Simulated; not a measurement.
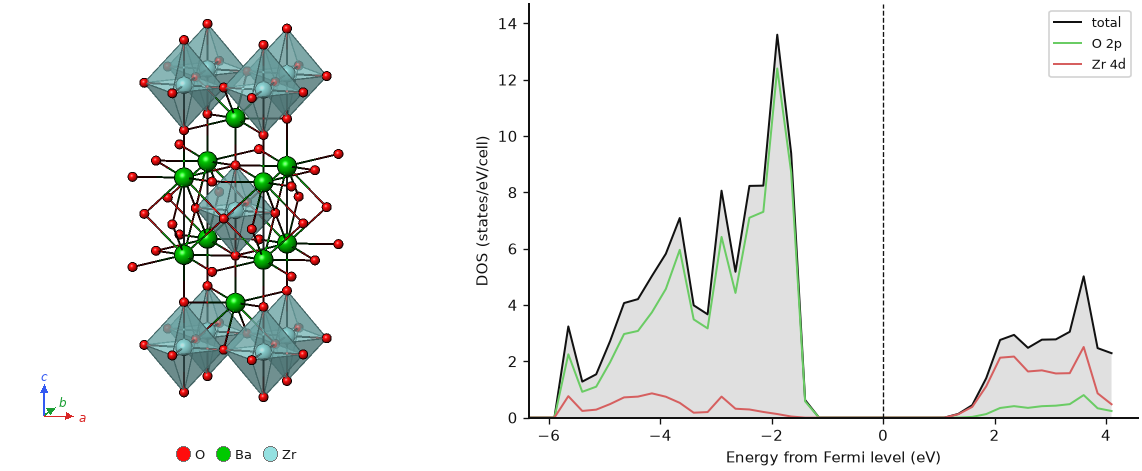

Describe the figure.

Density of states of Ba2ZrO4, space group I4/mmm (No. 139), 7 atoms in the cell, a database entry, rescaled, beside the structure. Level of theory: DFT with PBEsol, PAW plane waves, no spin polarisation, 7×7×7 k mesh, Fermi-Dirac smearing of 0.1 eV. Energies are counted from the Fermi level. The partial curves are projected on Löwdin-orthogonalised atomic shells.

There is a gap; over the k points computed it is 2.61 eV. By projected weight, the top eV of the valence band is O 2p almost alone; the bottom eV of the conduction band is Zr 4d (90 %). The gap is of charge-transfer type, from anion p to metal d states. The upper group of valence states starts about 4.2 eV under the valence-band top (which lies at −1.4 eV on this axis), with a gap beneath it; it holds about 24 electrons a cell. The tallest peak in the window is at −1.9 eV; by projected weight it is O 2p almost alone.

The atoms aren't at rest in this cell (largest force 2.3 eV/Å), so the relaxed material can differ.

Time and hardware: the run behind this (7 atoms in its input) took 56 s on one thread (processor not recorded). The program was a development build.
